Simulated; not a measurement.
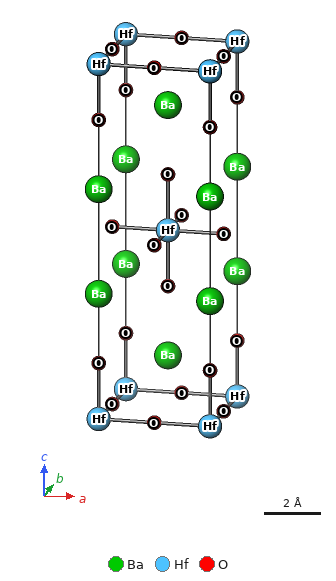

Normal modes of solid Ba₂HfO₄, space group I4/mmm (No. 139), at the zone centre. Style: ball-and-stick. Shown: the conventional cell (2 times the calculation's cell), slightly off an axis. Lengths and directions refer to the drawn axes. Only the shorter bonds are drawn.

These are results of DFT PBEsol, scalar-relativistic, plane waves, PAW, not measurements.

Input
```yaml
crystal:
  lattice:
    - [-2.0737995748, 2.0737995748, 6.6655201051]
    - [2.0737995748, -2.0737995748, 6.6655201051]
    - [2.0737995748, 2.0737995748, -6.6655201051]
  atoms:
    - { symbol: Ba, position: [0.3526463845, 0.3526463845, 0.0] }
    - { symbol: Ba, position: [0.6473536155, 0.6473536155, 0.0] }
    - { symbol: Hf, position: [0.0, 0.0, 0.0] }
    - { symbol: O, position: [0.5, 0.0, 0.5] }
    - { symbol: O, position: [0.0, 0.5, 0.5] }
    - { symbol: O, position: [0.1573764555, 0.1573764555, 0.0] }
    - { symbol: O, position: [0.8426235445, 0.8426235445, 0.0] }
basis:
  ecutwfc: 420
kpoints:
  mp_grid: { grid: [8, 8, 8] }
hamiltonian:
  xc: pbesol
scf:
  occupations: { method: gaussian, width: 0.05 }
output:
  eigenvalues: true
phonons:
  method: fd
  supercell: [1, 1, 1]
  amplitude: 0.02
  eigenvectors: true
  dielectric: false
```

Command:
```bash
dft run input.yaml --threads 2 --pin off --max-ram 5120MiB --backend cpu --events-out ev --progress --plain --runs-dir out
```

Frequencies are those without the non-analytic (LO–TO) term.

> Which optical modes does it have, at what frequencies, and is it stable there?

The calculation's cell holds 7 atoms, so there are 18 optical modes, in 12 levels. The optical modes span 2E_g + 4E_u + 3A₂u + 2A₁g + B₂u. No level is unstable.

```json
{"level": "1", "symmetry": "E_g", "frequency (cm⁻¹)": "82", "activity": "Raman-active"}
{"level": "2", "symmetry": "E_u", "frequency (cm⁻¹)": "93", "activity": "infrared-active"}
{"level": "3", "symmetry": "A₂u", "frequency (cm⁻¹)": "138", "activity": "infrared-active"}
{"level": "4", "symmetry": "A₁g", "frequency (cm⁻¹)": "151", "activity": "Raman-active"}
{"level": "5", "symmetry": "E_u", "frequency (cm⁻¹)": "152", "activity": "infrared-active"}
{"level": "6", "symmetry": "E_g", "frequency (cm⁻¹)": "213", "activity": "Raman-active"}
{"level": "7", "symmetry": "E_u", "frequency (cm⁻¹)": "214", "activity": "infrared-active"}
{"level": "8", "symmetry": "B₂u", "frequency (cm⁻¹)": "251", "activity": "silent"}
{"level": "9", "symmetry": "A₂u", "frequency (cm⁻¹)": "284", "activity": "infrared-active"}
{"level": "10", "symmetry": "A₂u", "frequency (cm⁻¹)": "435", "activity": "infrared-active"}
{"level": "11", "symmetry": "E_u", "frequency (cm⁻¹)": "537", "activity": "infrared-active"}
{"level": "12", "symmetry": "A₁g", "frequency (cm⁻¹)": "541", "activity": "Raman-active"}
```

The modes drawn as arrows (one member of each degenerate set), 6 of the levels:

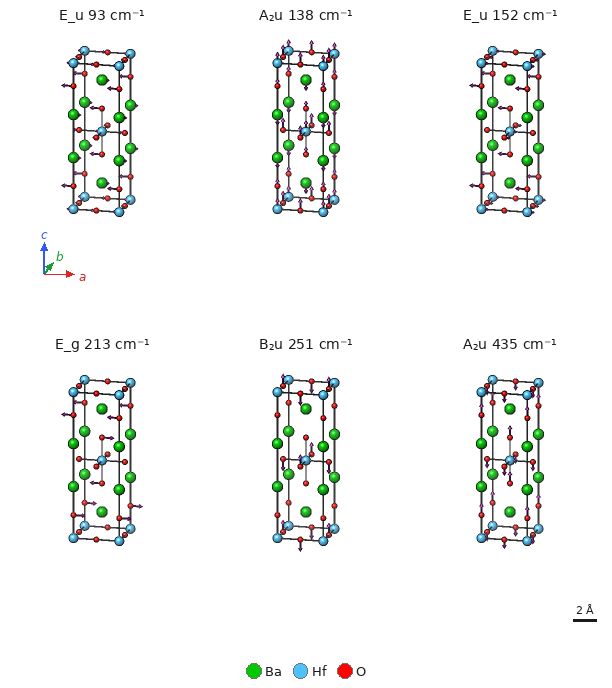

The PBEsol phonon run behind this took 2.1 min of wall time on 2 threads of Intel Xeon 6975P-C (Granite Rapids), with a peak memory of 0.98 GiB. The host was shared, and the program was a development build.
